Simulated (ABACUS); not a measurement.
Run report: HfN, single-point calculation at one volume of an equation of state (part 2 of 2)

Continued. System: HfN (Fm-3m, 2 atoms in the cell). Method: Kohn-Sham DFT of a periodic cell, PBE, PseudoDojo NC SR 0.4.1 PBE standard, no spin polarisation (ABACUS 3.10.1); cutoff 1360.57 eV, 10×10×10 k-mesh, fermi-dirac of 0.05 eV. The structure derives from an entry of the Crystallography Open Database. It belongs to a series of runs on one base structure; here: volume scaled by 1.02. The settings are looser than a standard set-up, so the numbers are not reference values.

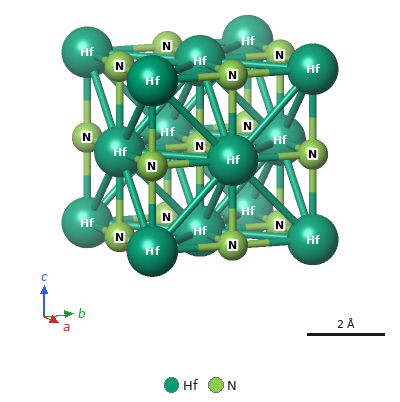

*The structure (ball-and-stick view of the cell 4 times as large as that of the calculation, set on its symmetry axes, seen slightly off an axis).*

Log, continued
```
 LCAO ALGORITHM --------------- ION=   1  ELEC=   4--------------------------------

 Density error is 0.00458015022495
----------------------------------------------------------
     Energy           Rydberg                 eV
----------------------------------------------------------
 E_KohnSham     -133.7202764004      -1819.3576971803
 E_Harris       -133.7419078649      -1819.6520083531
 E_Fermi        1.4121635017         19.2134701313
----------------------------------------------------------

 LCAO ALGORITHM --------------- ION=   1  ELEC=   5--------------------------------

 Density error is 9.08020720725e-05
----------------------------------------------------------
     Energy           Rydberg                 eV
----------------------------------------------------------
 E_KohnSham     -133.7204392126      -1819.3599123541
 E_Harris       -133.7187374218      -1819.3367583024
 E_Fermi        1.4104537182         19.1902073322
----------------------------------------------------------

 LCAO ALGORITHM --------------- ION=   1  ELEC=   6--------------------------------

 Density error is 8.42656524051e-05
----------------------------------------------------------
     Energy           Rydberg                 eV
----------------------------------------------------------
 E_KohnSham     -133.7204391493      -1819.3599114931
 E_Harris       -133.7199958950      -1819.3538807087
 E_Fermi        1.4105194375         19.1911014898
----------------------------------------------------------

 LCAO ALGORITHM --------------- ION=   1  ELEC=   7--------------------------------

 Density error is 3.67258793508e-06
----------------------------------------------------------
     Energy           Rydberg                 eV
----------------------------------------------------------
 E_KohnSham     -133.7204391861      -1819.3599119937
 E_Harris       -133.7204186037      -1819.3596319556
 E_Fermi        1.4105274038         19.1912098770
----------------------------------------------------------

 LCAO ALGORITHM --------------- ION=   1  ELEC=   8--------------------------------

 Density error is 5.27966236095e-08
----------------------------------------------------------
     Energy           Rydberg                 eV
----------------------------------------------------------
 E_KohnSham     -133.7204391862      -1819.3599119945
 E_KS(sigma->0) -133.7203090988      -1819.3581420648
 E_Harris       -133.7204387711      -1819.3599063469
 E_band         -4.4142412503        -60.0588333513
 E_one_elec     -7.5329136159        -102.4905477185
 E_Hartree      14.2932890163        194.4701737819
 E_xc           -34.9674615992       -475.7567223452
 E_Ewald        -105.5130928125      -1435.5792758533
 E_entropy(-TS) -0.0002601748        -0.0035398594
 E_descf        0.0000000000         0.0000000000
 E_exx          0.0000000000         0.0000000000
 E_Fermi        1.4105286005         19.1912261581
----------------------------------------------------------

 charge density convergence is achieved
 final etot is -1819.359912 eV
 EFERMI = 19.191226158 eV

 STATE ENERGY(eV) AND OCCUPATIONS    NSPIN == 1
 1/47 kpoint (Cartesian) = 0.0000 0.0000 0.0000 (669 pws)
       1       -43.8315     0.00200000
       2       -12.3024     0.00200000
       3       -12.3024     0.00200000
       4       -12.3024     0.00200000
       5        1.44049     0.00200000
       6        16.4700     0.00200000
       7        16.4700     0.00200000
       8        16.4700     0.00200000
       9        18.4226     0.00200000
      10        18.4226     0.00200000
      11        18.4226     0.00200000
      12        20.8352    1.05039e-17
      13        20.8352    1.05039e-17

 2/47 kpoint (Cartesian) = 0.022017 0.022017 0.022017 (672 pws)
       1       -43.8259      0.0160000
       2       -12.3998      0.0160000
       3       -12.3100      0.0160000
       4       -12.3100      0.0160000
       5        1.67003      0.0160000
       6        15.3292      0.0160000
       7        15.7068      0.0160000
       8        15.7068      0.0160000
       9        18.8044      0.0159930
      10        18.8044      0.0159930
      11        18.8703      0.0159739
      12        21.7915    4.15350e-25
      13        21.7915    4.15350e-25

 3/47 kpoint (Cartesian) = 0.044035 0.044035 0.044035 (669 pws)
       1       -43.8113      0.0160000
       2       -12.6452      0.0160000
       3       -12.3295      0.0160000
       4       -12.3295      0.0160000
       5        2.29465      0.0160000
       6        13.4561      0.0160000
       7        14.4896      0.0160000
       8        14.4896      0.0160000
       9        19.4833    4.63814e-05
      10        19.6729    1.04787e-06
      11        19.6729    1.04787e-06
      12        23.3254    1.97154e-38
      13        23.7263    6.50438e-42

 4/47 kpoint (Cartesian) = 0.066052 0.066052 0.066052 (668 pws)
       1       -43.7932      0.0160000
       2       -12.9306      0.0160000
       3       -12.3530      0.0160000
       4       -12.3530      0.0160000
       5        3.15567      0.0160000
       6        11.7162      0.0160000
       7        13.5045      0.0160000
       8        13.5045      0.0160000
       9        20.3841    6.96578e-13
      10        20.8493    6.34520e-17
      11        20.8493    6.34520e-17
      12        25.0294    3.12150e-53
      13        25.7098    3.84034e-59

 5/47 kpoint (Cartesian) = 0.088069 0.088069 0.088069 (671 pws)
       1       -43.7786      0.0160000
       2       -13.1457      0.0160000
       3       -12.3713      0.0160000
       4       -12.3713      0.0160000
       5        4.03919      0.0160000
       6        10.4064      0.0160000
       7        12.8927      0.0160000
       8        12.8927      0.0160000
       9        21.5826    2.70997e-23
      10        21.9495    1.76313e-26
      11        21.9495    1.76313e-26
      12        27.2300    2.39801e-72
      13        27.2300    2.39801e-72

 6/47 kpoint (Cartesian) = 0.11009 0.11009 0.11009 (668 pws)
       1       -43.7730     0.00800000
       2       -13.2204     0.00800000
       3       -12.3781     0.00800000
       4       -12.3781     0.00800000
       5        4.51583     0.00800000
       6        9.86949     0.00800000
       7        12.6868     0.00800000
       8        12.6868     0.00800000
       9        22.2256    3.52129e-29
      10        22.4120    8.46401e-31
      11        22.4120    8.46401e-31
      12        27.8210    8.82923e-78
      13        27.8210    8.82923e-78

[... levels at 41 further k points ...]

 correction force for each atom along direction 1 is -1.76821e-15
 correction force for each atom along direction 2 is 6.51086e-15
 correction force for each atom along direction 3 is 8.04829e-15
------------------------------------------------------------------------------------------
 TOTAL-FORCE (eV/Angstrom)
------------------------------------------------------------------------------------------
                       Hf1         0.0000000000         0.0000000000         0.0000000000
                        N1         0.0000000000         0.0000000000         0.0000000000
------------------------------------------------------------------------------------------

----------------------------------------------------------------
 TOTAL-STRESS (KBAR)
----------------------------------------------------------------
        17.2857734913         0.0000000000         0.0000000000
         0.0000000000        17.2857734913         0.0000000000
         0.0000000000         0.0000000000        17.2857734913
----------------------------------------------------------------
 TOTAL-PRESSURE: 17.285773 KBAR

 --------------------------------------------
 !FINAL_ETOT_IS -1819.3599119945256462 eV
 --------------------------------------------
```

Standard output
```
ABACUS v3.10.1

               Atomic-orbital Based Ab-initio Computation at UStc

%%%%%%%%%%%%%%%%%%%%%%%%%%%%%%%%%%%%%%%%%%%%%%%%%%%%%%%%%%%%%%%%%%%%%%%%%%%%%%%%%%%%%%%%%%%%%%%%%%%%%%%%%
 Warning: the number of valence electrons in pseudopotential > 4 for Hf: [Xe] 4f14 5d2 6s2
 Pseudopotentials with additional electrons can yield (more) accurate outcomes, but may be less efficient.
 If you're confident that your chosen pseudopotential is appropriate, you can safely ignore this warning.
%%%%%%%%%%%%%%%%%%%%%%%%%%%%%%%%%%%%%%%%%%%%%%%%%%%%%%%%%%%%%%%%%%%%%%%%%%%%%%%%%%%%%%%%%%%%%%%%%%%%%%%%%

 UNIFORM GRID DIM        : 40 * 40 * 40
 UNIFORM GRID DIM(BIG)   : 8 * 8 * 8
 ---------------------------------------------------------
 Self-consistent calculations for electrons
 ---------------------------------------------------------
 SPIN    KPOINTS         PROCESSORS  THREADS     NBASE
 1       47              4           4           14
 ---------------------------------------------------------
 Use Systematically Improvable Atomic bases
 ---------------------------------------------------------
 ELEMENT ORBITALS        NBASE       NATOM       XC
 Hf      2s1p1d-8au      10          1
 N       1s1p-6au        4           1
 ---------------------------------------------------------
 Initial plane wave basis and FFT box
 ---------------------------------------------------------
 -------------------------------------------
 SELF-CONSISTENT :
 -------------------------------------------
 START CHARGE      : atomic
 ITER       ETOT/eV          EDIFF/eV         DRHO
 GE1     -1.81585411e+03   0.00000000e+00   1.3459e-01
 GE2     -1.81760226e+03  -1.74814787e+00   1.2109e-01
 GE3     -1.81933914e+03  -1.73687779e+00   1.5517e-02
 GE4     -1.81935770e+03  -1.85574615e-02   4.5802e-03
 GE5     -1.81935991e+03  -2.21517383e-03   9.0802e-05
 GE6     -1.81935991e+03   8.60982465e-07   8.4266e-05
 GE7     -1.81935991e+03  -5.00559411e-07   3.6726e-06
 GE8     -1.81935991e+03  -8.39132913e-10   5.2797e-08
----------------------------------------------------------------
 TOTAL-STRESS (KBAR)
----------------------------------------------------------------
        17.2857734913         0.0000000000         0.0000000000
         0.0000000000        17.2857734913         0.0000000000
         0.0000000000         0.0000000000        17.2857734913
----------------------------------------------------------------
 TOTAL-PRESSURE: 17.285773 KBAR
```

File mulliken.txt
```
 0
CALCULATE THE MULLIkEN ANALYSIS FOR EACH ATOM
 Total charge:	17
Decomposed Mulliken populations
0                             Zeta of Hf              Spin 1
s                                      0              2.0022
s                                      1              0.4577
SUM OVER M+Zeta                                       2.4599

pz                                     0              1.9998
px                                     0              1.9994
py                                     0              1.9990
SUM OVER M                                            5.9983
SUM OVER M+Zeta                                       5.9983

dz^2                                   0              0.5630
dxz                                    0              0.2584
dyz                                    0              0.5073
dx^2-y^2                               0              0.4306
dxy                                    0              0.9929
SUM OVER M                                            2.7523
SUM OVER M+Zeta                                       2.7523

SUM OVER M+Zeta+L                                    11.2104

Total Charge on atom:                 Hf             11.2104


1                              Zeta of N              Spin 1
s                                      0              1.6688
SUM OVER M+Zeta                                       1.6688

pz                                     0              1.3202
px                                     0              1.4307
py                                     0              1.3699
SUM OVER M                                            4.1208
SUM OVER M+Zeta                                       4.1208

SUM OVER M+Zeta+L                                     5.7896

Total Charge on atom:                  N              5.7896
```

This output came from the following input.

Input file
```
INPUT_PARAMETERS
suffix              HfN
calculation         scf
basis_type          lcao
pseudo_dir          ./
orbital_dir         ./
symmetry            1
dft_functional      pbe
ecutwfc             100
pseudo_rcut         10
nspin               1
nbands              13
ks_solver           genelpa
smearing_method     fd
smearing_sigma      0.00367493
scf_thr             1e-07
scf_nmax            100
mixing_type         broyden
mixing_beta         0.7
cal_force           1
cal_stress          1
out_mul             1
```

File STRU
```
ATOMIC_SPECIES
Hf 178.4900 Hf.upf
N 14.0070 N.upf

NUMERICAL_ORBITAL
Hf_confined-atom_8au_2s1p1d.orb
N_confined-atom_6au_1s1p.orb

LATTICE_CONSTANT
1.8897261246

LATTICE_VECTORS
0.0000000000 2.2709408328 2.2709408328
2.2709408328 0.0000000000 2.2709408328
2.2709408328 2.2709408328 0.0000000000

ATOMIC_POSITIONS
Direct

Hf
0.0
1
0.0000000000 0.0000000000 0.0000000000 1 1 1

N
0.0
1
0.5000000000 0.5000000000 0.5000000000 1 1 1
```

File KPT
```
K_POINTS
0
Gamma
10 10 10 0 0 0
```

Launch command:
```bash
OMP_NUM_THREADS=1 mpirun -np 4 abacus > log
```

Key numbers

```json
{"quantity": "outcome", "value": "converged"}
{"quantity": "space group (tolerance 0.01 Å)", "value": "Fm-3m (225)"}
{"quantity": "electrons treated", "value": "17"}
{"quantity": "free energy", "value": "−1819.3599 eV"}
{"quantity": "Fermi energy", "value": "19.191 eV"}
{"quantity": "gap on the k-point mesh", "value": "none (metallic)"}
{"quantity": "pressure", "value": "1.73 GPa"}
{"quantity": "largest force (length of the vector)", "value": "under 0.001 eV/Å"}
{"quantity": "hardware", "value": "4 threads of Intel Xeon @ 2.60GHz (Ice Lake), 24 GiB of memory available, shared host"}
```

Settings noted for this run: volume scaled by 1.02. The settings depart from the standard set-up of this series, which can bear on the numbers. Points of doubt noted for this run: home made orbitals. Spin–orbit coupling is left out, which matters for Hf. The cell holds an odd number of electrons but the run has no spin polarisation.
